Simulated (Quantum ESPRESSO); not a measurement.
**Run report: La₂O₃, single-point calculation (part 2 of 2)**

The same run, continued: La₂O₃ (P-3m1, 5 atoms in the cell); Kohn-Sham DFT of a periodic cell, LDA, GBRV 1.5 LDA, no spin polarisation (Quantum ESPRESSO 7.5); cutoff 612.26 eV, 8×8×5 k-mesh, fermi-dirac of 0.05 eV. The structure derives from a Materials Project entry. The volume is scaled by 1.04.

The program's output, continued:
```
   -20.8669 -20.7148  -7.6051  -7.0992  -6.2866  -4.5175  -4.2303  -4.1993
    -4.0197  -3.4605  -2.9477   6.5697   7.0418   7.2215   7.3245   7.4386
     8.0344   8.1578   8.6362   8.7860  13.0661  13.5735  13.8481  14.1545
    14.1891  14.2668  14.3886  14.4310

          k = 0.0000 0.2887 0.1286 (  2916 PWs)   bands (ev):

   -20.8530 -20.7292  -7.6363  -7.1703  -6.0553  -4.4801  -4.3672  -4.2404
    -4.1978  -3.3109  -2.8853   6.6072   6.9985   7.1613   7.3188   7.4269
     7.7368   8.4906   8.6130   8.6388  13.3132  13.4493  13.8973  14.0573
    14.2134  14.2593  14.3208  14.4307

          k = 0.0000 0.2887 0.2573 (  2925 PWs)   bands (ev):

   -20.8164 -20.7666  -7.6682  -7.1994  -5.9171  -4.4884  -4.3990  -4.3255
    -4.1735  -3.3060  -2.8306   6.6844   6.7277   6.9655   7.2442   7.4396
     7.7346   8.4178   8.6683   8.8875  13.3922  13.5872  13.8569  13.9960
    14.2274  14.2550  14.3434  14.3851

          k = 0.0000 0.4330 0.0000 (  2924 PWs)   bands (ev):

   -20.8022 -20.7027  -7.7628  -7.5755  -6.1428  -4.6335  -4.6269  -4.2565
    -4.1077  -2.9870  -2.7175   6.7058   7.0927   7.2224   7.6206   8.0151
     8.1135   8.2860   8.6535   8.7173  12.8234  13.6159  14.0730  14.1284
    14.1300  14.2916  14.3314  14.3481

          k = 0.0000 0.4330 0.1286 (  2935 PWs)   bands (ev):

   -20.7932 -20.7118  -7.8084  -7.6285  -5.8825  -4.7376  -4.5887  -4.2994
    -4.2366  -2.9118  -2.6923   6.5644   7.1466   7.3107   7.7020   7.8157
     7.8511   8.5024   8.6105   8.6668  13.1012  13.5269  14.0310  14.0466
    14.1934  14.2656  14.3312  14.3381

          k = 0.0000 0.4330 0.2573 (  2921 PWs)   bands (ev):

   -20.7693 -20.7357  -7.9022  -7.6114  -5.7719  -4.5919  -4.4965  -4.3978
    -4.3219  -3.1018  -2.5505   6.3160   6.9238   7.3895   7.6332   7.8344
     7.8492   8.5187   8.5315   8.9181  13.3609  13.5167  13.9617  14.0032
    14.2413  14.2420  14.3297  14.3384

          k = 0.0000-0.5774 0.0000 (  2934 PWs)   bands (ev):

   -20.7692 -20.7036  -7.8086  -7.7876  -5.9689  -4.8994  -4.6699  -4.2810
    -4.1350  -2.7416  -2.7039   6.8184   7.0959   7.1246   7.7461   8.2271
     8.3156   8.3908   8.5571   8.7325  12.7266  13.6233  14.0800  14.1027
    14.1901  14.2464  14.2864  14.3408

          k = 0.0000-0.5774 0.1286 (  2934 PWs)   bands (ev):

   -20.7629 -20.7097  -7.9256  -7.7257  -5.9218  -4.7406  -4.6350  -4.3204
    -4.2220  -2.9552  -2.5242   6.4661   7.1449   7.2015   7.8128   8.0969
     8.2480   8.4928   8.5972   8.7510  12.8906  13.6229  14.0576  14.1107
    14.1967  14.2265  14.2851  14.3179

          k = 0.0000-0.5774 0.2573 (  2928 PWs)   bands (ev):

   -20.7472 -20.7252  -8.0166  -7.7247  -5.8171  -4.5416  -4.4704  -4.4210
    -4.3629  -3.1762  -2.3984   6.1161   6.9884   7.4538   7.9704   7.9912
     8.0298   8.3776   8.6274   8.9527  13.2106  13.5527  14.0004  14.1308
    14.1755  14.2291  14.2851  14.3140

          k = 0.1250 0.2165 0.0000 (  2918 PWs)   bands (ev):

   -20.8841 -20.7199  -7.5724  -6.9224  -6.3018  -4.5037  -4.2162  -4.1443
    -3.8411  -3.7204  -3.0129   6.5878   7.0196   7.1744   7.2194   7.2344
     8.0864   8.2341   8.4767   8.8573  13.1864  13.4898  13.7900  14.0992
    14.2333  14.2413  14.4109  14.4320

          k = 0.1250 0.2165 0.1286 (  2920 PWs)   bands (ev):

   -20.8689 -20.7357  -7.5825  -6.9644  -6.2077  -4.4900  -4.2593  -4.1808
    -3.9832  -3.5544  -2.9917   6.6039   6.8772   7.0665   7.1317   7.4576
     7.7141   8.4337   8.6429   8.8138  13.2025  13.5758  13.8375  14.0654
    14.2476  14.2738  14.3069  14.4401

          k = 0.1250 0.2165 0.2573 (  2927 PWs)   bands (ev):

   -20.8294 -20.7764  -7.5922  -7.0337  -6.0439  -4.4340  -4.3856  -4.3198
    -3.9839  -3.4286  -2.9577   6.6076   6.8104   6.9398   7.0210   7.3552
     7.6780   8.5358   8.6786   8.8757  13.3413  13.6366  13.8852  13.9737
    14.2230  14.2872  14.3187  14.4468

          k = 0.1250 0.3608 0.0000 (  2934 PWs)   bands (ev):

   -20.8227 -20.7049  -7.7058  -7.3906  -6.3242  -4.7032  -4.3324  -4.3043
    -3.9680  -3.2267  -2.7170   6.7179   7.0911   7.3221   7.4661   7.7855
     8.1284   8.1710   8.5478   8.7800  12.9621  13.5105  13.9566  14.1066
    14.2170  14.2763  14.3448  14.3910

          k = 0.1250 0.3608 0.1286 (  2932 PWs)   bands (ev):

   -20.8119 -20.7159  -7.7363  -7.4611  -6.1226  -4.7046  -4.4123  -4.2710
    -4.1205  -3.0631  -2.7575   6.6962   7.0580   7.2573   7.5356   7.6760
     7.7431   8.4652   8.6689   8.7016  13.1729  13.4840  13.9078  14.1148
    14.1828  14.2722  14.3336  14.3767

          k = 0.1250 0.3608 0.2573 (  2927 PWs)   bands (ev):

   -20.7834 -20.7446  -7.7938  -7.4946  -5.9602  -4.5966  -4.5289  -4.3332
    -4.1021  -3.0251  -2.7772   6.6194   6.8389   7.2414   7.2592   7.5561
     7.9810   8.4616   8.6929   8.9056  13.4350  13.5005  13.8266  14.0753
    14.1854  14.2820  14.3337  14.3819

          k = 0.1250 0.5052 0.0000 (  2937 PWs)   bands (ev):

   -20.7698 -20.7031  -7.8101  -7.7118  -6.1797  -4.8433  -4.5633  -4.3878
    -4.0522  -2.8280  -2.6065   6.8965   7.1723   7.2690   7.6402   8.1235
     8.2660   8.3202   8.5998   8.6414  12.8002  13.5519  13.9505  14.0787
    14.1949  14.2759  14.3118  14.3610

          k = 0.1250 0.5052 0.1286 (  2933 PWs)   bands (ev):

   -20.7637 -20.7090  -7.8621  -7.7358  -6.0645  -4.7812  -4.5338  -4.4287
    -4.1215  -2.8039  -2.6273   6.6271   7.2132   7.3009   7.7267   7.9201
     8.0954   8.4942   8.5650   8.7823  12.9931  13.5318  13.9213  14.1235
    14.2010  14.2247  14.3232  14.3325

          k = 0.1250 0.5052 0.2573 (  2927 PWs)   bands (ev):

   -20.7476 -20.7249  -7.9533  -7.7316  -5.9943  -4.6155  -4.5331  -4.3361
    -4.2274  -2.9846  -2.5438   6.3006   7.0086   7.4374   7.6643   7.9229
     8.0485   8.4419   8.6979   8.9384  13.3065  13.4717  13.9010  14.1138
    14.1798  14.2398  14.3123  14.3408

          k = 0.2500 0.4330 0.0000 (  2928 PWs)   bands (ev):

   -20.7704 -20.7025  -7.8011  -7.6351  -6.3686  -4.8155  -4.5154  -4.4375
    -3.9524  -2.9160  -2.5277   7.0686   7.1390   7.4659   7.6579   7.9364
     8.0584   8.2771   8.5624   8.6882  12.8717  13.4817  13.8337  14.0578
    14.2335  14.2671  14.2940  14.3781

          k = 0.2500 0.4330 0.1286 (  2940 PWs)   bands (ev):

   -20.7639 -20.7088  -7.8334  -7.6714  -6.3036  -4.7381  -4.5968  -4.3746
    -3.9228  -2.9236  -2.5824   6.8495   7.1647   7.3716   7.4361   7.8378
     8.2116   8.4691   8.5829   8.7717  12.9815  13.5780  13.8050  14.0752
    14.2307  14.2438  14.2951  14.3729

          k = 0.2500 0.4330 0.2573 (  2922 PWs)   bands (ev):

   -20.7474 -20.7252  -7.8822  -7.7254  -6.2042  -4.7231  -4.5364  -4.3267
    -3.9122  -2.8770  -2.7232   6.6143   6.9117   7.2429   7.4747   7.7860
     8.3420   8.4557   8.6650   8.9520  13.2502  13.6521  13.6969  14.1160
    14.1759  14.2330  14.3184  14.3556

          k = 0.2500 0.5774 0.0000 (  2942 PWs)   bands (ev):

   -20.7388 -20.7113  -7.8050  -7.7641  -6.3909  -4.7594  -4.5964  -4.5746
    -3.9841  -2.6768  -2.5392   7.2094   7.4089   7.4491   7.6295   7.9252
     8.1974   8.2127   8.3844   8.8143  12.7624  13.5376  13.7535  13.9670
    14.2405  14.2781  14.2910  14.3755

          k = 0.2500 0.5774 0.1286 (  2927 PWs)   bands (ev):

   -20.7361 -20.7137  -7.8504  -7.7787  -6.3654  -4.6970  -4.6272  -4.5021
    -3.9246  -2.7331  -2.5902   6.9035   7.2382   7.4054   7.6129   7.8828
     8.2733   8.3741   8.5730   8.8096  12.8767  13.6105  13.8243  13.9511
    14.2222  14.2716  14.2942  14.3449

          k = 0.2500 0.5774 0.2573 (  2933 PWs)   bands (ev):

   -20.7293 -20.7201  -7.9086  -7.8135  -6.3221  -4.8092  -4.4335  -4.3604
    -3.8680  -2.8375  -2.6808   6.5699   6.9596   7.3676   7.6197   7.8276
     8.3691   8.4829   8.8028   8.8286  13.1255  13.6270  13.8903  13.9256
    14.1614  14.2892  14.3051  14.3185

          k = 0.0000 0.1443-0.1286 (  2907 PWs)   bands (ev):

   -20.9061 -20.7522  -7.5055  -6.5296  -6.1283  -4.3827  -4.1902  -4.1622
    -4.0214  -3.8131  -3.1738   6.5911   6.6434   6.8556   7.0553   7.2117
     7.8280   8.3102   8.7270   8.8598  13.2518  13.5844  13.6632  14.0650
    14.2004  14.2591  14.2972  14.4842

          k = 0.0000 0.1443-0.2573 (  2904 PWs)   bands (ev):

   -20.8604 -20.7995  -7.4506  -6.6066  -6.1054  -4.3304  -4.3017  -4.2168
    -4.0182  -3.7255  -3.1200   6.5140   6.5358   6.6751   7.0947   7.3555
     7.6952   8.4619   8.7054   8.8083  13.3559  13.6565  13.8416  13.9212
    14.2801  14.2895  14.3297  14.4135

          k = 0.0000 0.2887-0.1286 (  2916 PWs)   bands (ev):

   -20.8527 -20.7296  -7.6265  -7.0740  -6.3131  -4.4972  -4.2212  -4.2039
    -3.8632  -3.6160  -2.9288   6.5591   6.8525   7.1332   7.2184   7.6371
     7.6419   8.4834   8.6858   8.9070  13.0120  13.7808  13.8234  14.1101
    14.2028  14.2731  14.3757  14.4099

          k = 0.0000 0.2887-0.2573 (  2925 PWs)   bands (ev):

   -20.8158 -20.7672  -7.6601  -7.1588  -6.0764  -4.4266  -4.3646  -4.2965
    -4.0203  -3.4488  -2.8559   6.5836   6.8368   6.8707   7.1983   7.3799
     7.7835   8.5606   8.7320   8.8949  13.2302  13.7913  13.8523  13.9528
    14.2412  14.2468  14.3482  14.3726

          k = 0.0000 0.4330-0.1286 (  2935 PWs)   bands (ev):

   -20.7925 -20.7125  -7.8430  -7.5119  -6.1941  -4.5984  -4.3899  -4.2883
    -4.1246  -3.2307  -2.6051   6.5216   7.0488   7.0488   7.5288   7.9955
     8.1759   8.5722   8.6141   8.8140  12.8480  13.7547  13.9859  14.1176
    14.1627  14.2549  14.3427  14.3538

          k = 0.0000 0.4330-0.2573 (  2921 PWs)   bands (ev):

   -20.7682 -20.7368  -7.9093  -7.5637  -5.9705  -4.5127  -4.3807  -4.3601
    -4.2255  -3.2995  -2.5242   6.2827   6.9142   7.1820   7.5440   7.8312
     8.1615   8.4509   8.7210   8.9140  13.1497  13.7175  13.9353  14.0141
    14.2159  14.2477  14.3233  14.3324

          k =-0.1250 0.3608-0.1286 (  2932 PWs)   bands (ev):

   -20.8115 -20.7163  -7.7498  -7.3869  -6.2909  -4.6510  -4.3824  -4.2656
    -3.8971  -3.3214  -2.7041   6.6568   7.0706   7.1537   7.2522   7.7794
     7.9844   8.5511   8.6262   8.8143  12.9800  13.6749  13.9072  14.0741
    14.2248  14.2676  14.3336  14.3855

          k =-0.1250 0.3608-0.2573 (  2927 PWs)   bands (ev):

   -20.7829 -20.7452  -7.7975  -7.4627  -6.0649  -4.5549  -4.4985  -4.3370
    -3.9754  -3.1976  -2.7235   6.5770   6.8980   7.1153   7.1771   7.5976
     8.1339   8.4262   8.7758   8.9055  13.2490  13.7267  13.7853  14.0523
    14.2031  14.2760  14.3173  14.3859

          k =-0.1250 0.5052-0.1286 (  2933 PWs)   bands (ev):

   -20.7632 -20.7095  -7.8935  -7.6719  -6.1823  -4.7222  -4.4682  -4.4521
    -4.0407  -2.9904  -2.5373   6.5916   7.1727   7.2329   7.5728   8.0449
     8.3806   8.4621   8.5984   8.7242  12.8944  13.6254  13.9667  14.0663
    14.1941  14.2550  14.3128  14.3287

          k =-0.1250 0.5052-0.2573 (  2927 PWs)   bands (ev):

   -20.7469 -20.7255  -7.9614  -7.7071  -6.0610  -4.6118  -4.5097  -4.3505
    -4.1113  -3.0984  -2.5086   6.2809   7.0177   7.3194   7.6536   7.9378
     8.1614   8.4909   8.7121   8.9195  13.2010  13.5678  13.9274  14.0737
    14.1997  14.2391  14.2960  14.3269

     the Fermi energy is    10.4439 ev

!    total energy              =    -302.11544610 Ry
     estimated scf accuracy    <          5.6E-10 Ry
     smearing contrib. (-TS)   =      -0.00000000 Ry
     internal energy E=F+TS    =    -302.11544610 Ry

     The total energy is F=E-TS. E is the sum of the following terms:
     one-electron contribution =     -29.31497899 Ry
     hartree contribution      =      39.99351130 Ry
     xc contribution           =    -119.50464298 Ry
     ewald contribution        =    -193.28933543 Ry

     convergence has been achieved in  17 iterations

     Computing stress (Cartesian axis) and pressure

     negative rho (up, down):  1.264E-01 0.000E+00
          total   stress  (Ry/bohr**3)                   (kbar)     P=     -104.28
  -0.00074608  -0.00000000   0.00000000         -109.75       -0.00        0.00
   0.00000000  -0.00074608   0.00000000            0.00     -109.75        0.00
   0.00000000   0.00000000  -0.00063438            0.00        0.00      -93.32

=------------------------------------------------------------------------------=
   JOB DONE.
=------------------------------------------------------------------------------=
```

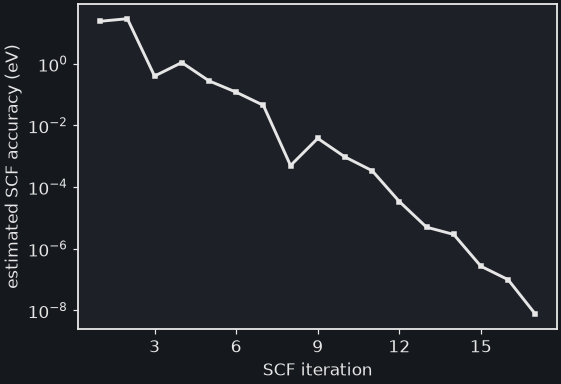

**Figure 1.** Convergence of the self-consistent field: estimated SCF accuracy against the iteration. The field takes 17 iterations in all.

The run was set up as follows.

Input:
```
&CONTROL
  calculation = 'scf'
  prefix = 'pwscf'
  outdir = './tmp'
  pseudo_dir = './pseudo'
  tstress = .true.
  disk_io = 'nowf'
/
&SYSTEM
  ibrav = 0
  nat = 5
  ntyp = 2
  ecutwfc = 45
  ecutrho = 360
  nbnd = 28
  occupations = 'smearing'
  smearing = 'fd'
  degauss = 0.00367493
/
&ELECTRONS
  conv_thr = 1d-09
  electron_maxstep = 120
  mixing_beta = 0.5
/
ATOMIC_SPECIES
La   138.9055 la_lda_v1.uspp.F.UPF
O     15.9990 o_lda_v1.2.uspp.F.UPF
CELL_PARAMETERS angstrom
   3.9825045714    0.0000000000    0.0000000000
  -1.9912522857    3.4489501296    0.0000000000
   0.0000000000    0.0000000000    6.1923831845
ATOMIC_POSITIONS crystal
La     0.3333333333    0.6666666667    0.2462356800
La     0.6666666667    0.3333333333    0.7537643200
O      0.0000000000    0.0000000000    0.0000000000
O      0.3333333333    0.6666666667    0.6458906500
O      0.6666666667    0.3333333333    0.3541093500
K_POINTS automatic
8 8 5 0 0 0
```

Run as:
```bash
OMP_NUM_THREADS=1 mpirun -n 2 pw.x -nk 2 -in pw.in > pw.out
```

Summary:

- outcome: converged
- space group (tolerance 0.01 Å): P-3m1 (164)
- electrons treated: 40
- free energy: −4110.4900 eV
- Fermi energy: 10.444 eV
- gap on the k-point mesh: 3.77 eV
- pressure: −10.43 GPa
- hardware: 2 threads of Arm Neoverse V2, 112 GiB of memory available, shared host
- wall time: 77 s (CPU time 2.5 min)
- peak memory: 0.8 GiB

Notes:

Notes on the run: negative rho. The cell is under a tension of 10.4 GPa at this level, so it is not at its equilibrium volume.
